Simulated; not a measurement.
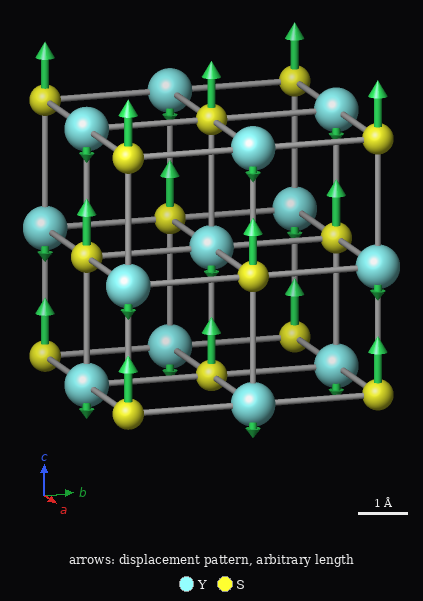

The lowest optical mode of solid YS, space group Fm-3m (No. 225), at the zone centre. The green arrows give the relative displacements of the atoms. Style: ball-and-stick. Shown: the conventional cell (4 times the calculation's cell), slightly off an axis. Lengths and directions refer to the drawn axes.

All numbers below come from DFT PBEsol, scalar-relativistic, plane waves, PAW. Set-up: plane-wave cutoff 420 eV; k-point mesh 14 × 14 × 14; occupations fermi dirac; smearing width 0.15 eV; no spin polarisation.

The frequencies depend somewhat on the k-mesh and the smearing.

**Is the structure stable against all modes at this point?**

Yes: this softest mode has a real frequency, and so have all others here. That speaks for this wave vector alone: the rest of the zone isn't judged here. This is the T₁u mode (triply degenerate; one member of the set is drawn) at 36.7 meV, the only optical level, infrared-active by symmetry. The S sublattice moves against the Y sublattice, along c; it stretches short S–Y bonds (2.73 Å); the kinetic energy is shared as S 73 %, Y 27 %. In this calculation the crystal has no gap, so free carriers would screen its infrared response.

Run time: a run of the PBEsol phonon calculation behind this took 37 s of wall time on one thread of Arm Neoverse V2, with a peak memory of 0.69 GiB. Launch command: `dft run input.yaml --threads 1 --pin off --max-ram 3072MiB --backend cpu --events-out ev --progress --plain --runs-dir out`. The host was shared with other jobs. The program was a development build.
